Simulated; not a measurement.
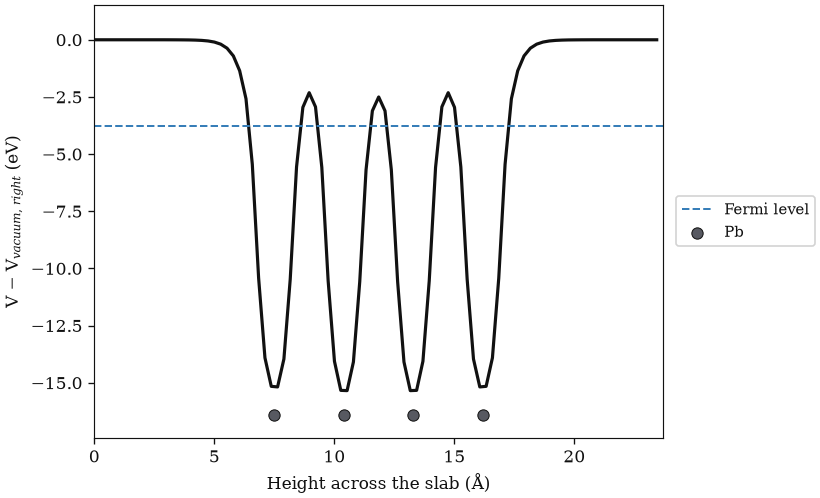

Plane-averaged electrostatic potential energy of an electron across the slab; circles at the bottom mark the heights of the atoms. System: a (001) slab cut from Pb (P6_3/mmc), unrelaxed, 4 atoms in the cell. Level of theory: DFT r2SCAN, scalar-relativistic, plane waves, PAW, no spin polarisation, 12×12×1 k mesh, Gaussian smearing of 0.1 eV.

The work function is 3.77 eV, the same on both faces. The two vacuum levels agree, so the slab has no net dipole along its normal. The outermost atoms are 8.7 Å apart, which leaves 15.0 Å of vacuum in a cell 23.7 Å high.

The atoms aren't at rest in this cell (largest force 0.5 eV/Å), so the relaxed material can differ. Spin-orbit coupling is left out, which matters for Pb.

The r2SCAN single point behind this (4 atoms in its input) took 31 s of wall time on one thread (processor not recorded). The program was a development build.
